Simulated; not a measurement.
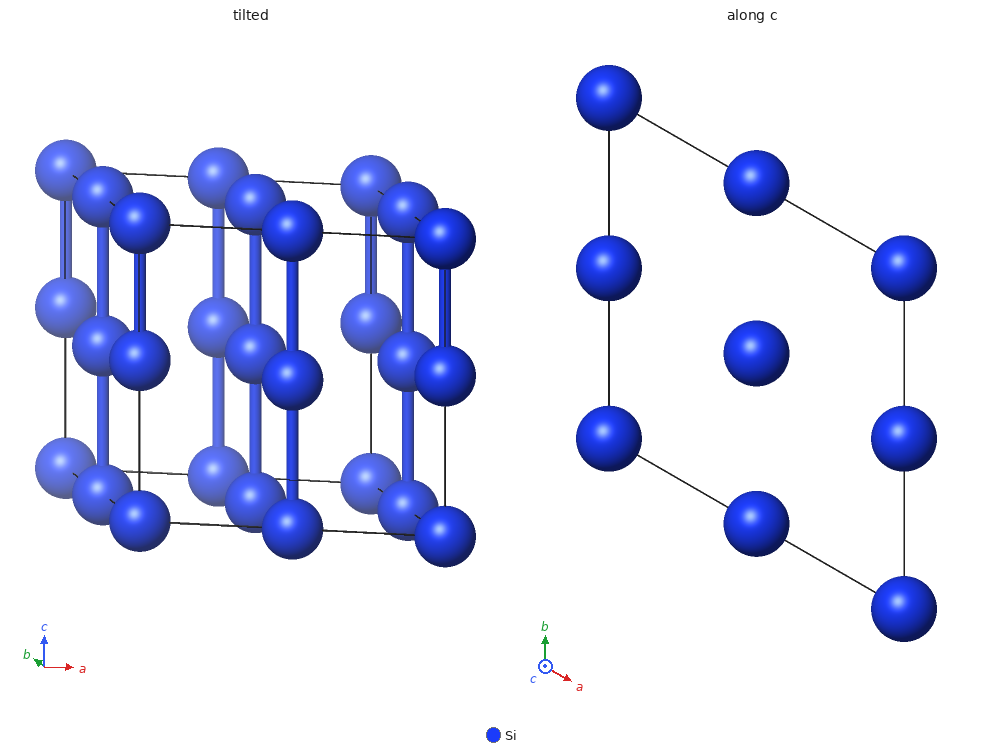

Ball-and-stick representation of a periodic structure, projected slightly off an axis and along the c axis. The frame is the conventional unit cell; atoms at its boundary are shown with their periodic copies.

Cell: a = 5.26 Å, b = 5.26 Å, c = 4.99 Å, α = 90.00°, β = 90.00°, γ = 120.00°.

Pairs joined by sticks: Si–Si up to 2.58 Å (cut-off distances).

### How many atoms belong to the cell?

8 (silicon), counting shared atoms by their share.

### State the space group and its number.

P6mm (No. 183), with Si on 1a, Si on 1a, Si on 3c and Si on 3c.

The cell started as a structure listed in the Materials Project. The cell was then strained or its atoms displaced on purpose. The program was used for an electronic-structure calculation on it.

At this level of theory the run's own cell isn't at rest (force components up to 1.6 eV/Å), so its distances can differ from those at equilibrium, the more so the softer the solid.

Time and hardware: the r2SCAN single point behind this (8 atoms in its input) took 41 s of wall time on one thread of Intel Xeon Platinum 8488C (Sapphire Rapids), with a peak memory of 0.83 GiB. The host was shared with other jobs. The program was a development build.
